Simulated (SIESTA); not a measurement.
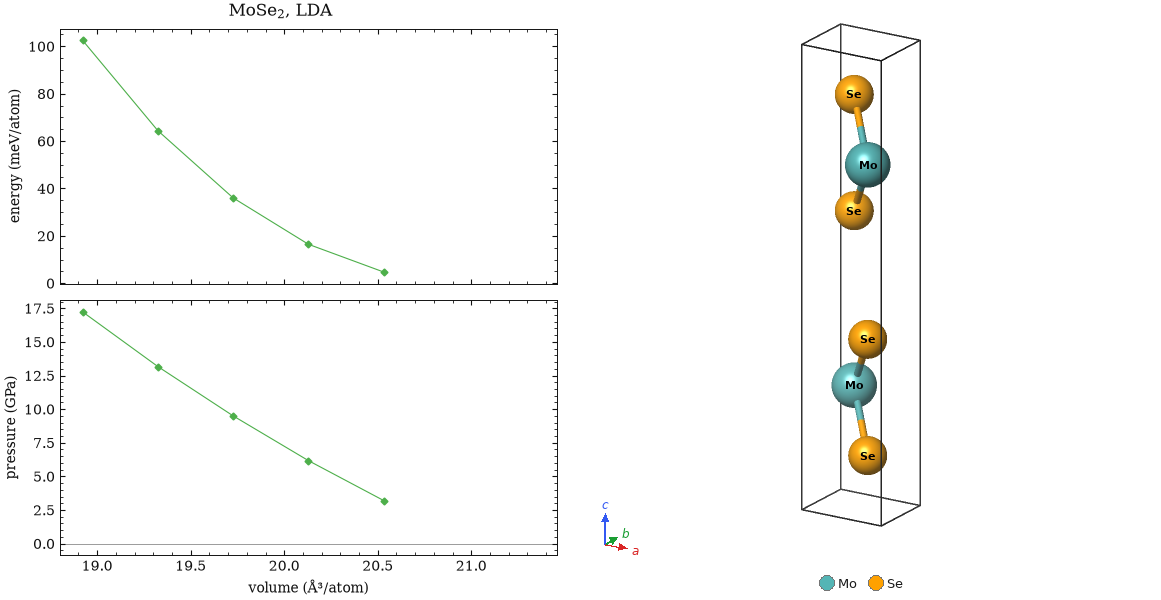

The figure shows the energy and pressure against volume for MoSe₂, space group P6_3/mmc (No. 194). The conventional cell is drawn beside the plot.

Cell as given: a = 3.288 Å, b = 3.288 Å, c = 12.900 Å, α = 90.00°, β = 90.00°, γ = 120.00°; 6 atoms.

Calculation (SIESTA 5.4.2): DFT in numerical atomic orbitals with pseudopotentials, no spin polarisation; energies at scaled volumes of the given cell, shape and fractions fixed, counted from the fit's minimum, third-order Birch-Murnaghan fit. Level: LDA.

- k mesh: 7×7×2
- occupations: Fermi–Dirac
- smearing width: 0.05 eV
- potentials: PseudoDojo 0.4 standard, converted to PSML, two zetas on semicore shells
- program settings: basis DZP, mesh cutoff 800 Ry

The points at volume 20.93 Å³/atom and 21.34 Å³/atom are left out of the plot. What values does the calculation give there?

| volume (Å³/atom) | energy (meV/atom) | pressure (GPa) |
| --- | --- | --- |
| 20.93 | 0 | 0.53 |
| 21.34 | 2 | −1.90 |

Limits of the calculation: mulliken charges mean little with such far-reaching orbitals; the atomic fractions, and in a volume scan the shape, are frozen while scaling, which makes layered, chain and framework solids too stiff.

Cost: a run of the LDA equation of state behind this (6 atoms in its input) took 13 min on one thread of Arm Neoverse V2. The host was shared with other jobs, which can slow a run.
